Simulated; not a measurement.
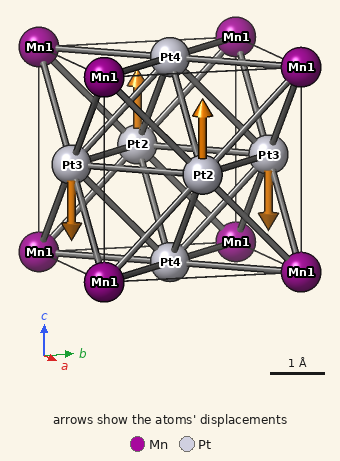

The lowest optical mode of a crystal of MnPt3, space group Pm-3m (No. 221), at the zone centre. Displacements are drawn as orange arrows; their common scale and sign are arbitrary. Style: ball-and-stick. Shown: the cell of the calculation, slightly off an axis.

Theory: DFT PBEsol, scalar-relativistic, plane waves, PAW. (plane-wave cutoff 420 eV; k-point mesh 12 × 12 × 12; occupations gaussian; smearing width 0.2 eV; collinear spin)

The frequencies depend somewhat on the k-mesh and the smearing.

### Is the structure stable against all modes at this point?

Yes: this softest mode has a real frequency, and so have all others here. That speaks for this wave vector alone: the rest of the zone wasn't checked in this run. This is the T₂u mode (triply degenerate; one member of the set is drawn) at 124 cm⁻¹, the lowest optical level, silent by symmetry (neither infrared- nor Raman-active). The Mn atoms stay at rest; all motion is along c; atoms of one kind move against one another, with no net shift of their sublattice.

Run time: the PBEsol phonon run behind this took 3.2 min of wall time on 2 threads of Intel Xeon 6975P-C (Granite Rapids), with a peak memory of 3.6 GiB. Launch command: `dft run input.yaml --threads 2 --pin off --max-ram 6144MiB --backend cpu --events-out ev --progress --plain --runs-dir out`. The host was shared, so the time is rough. The program was a development build.
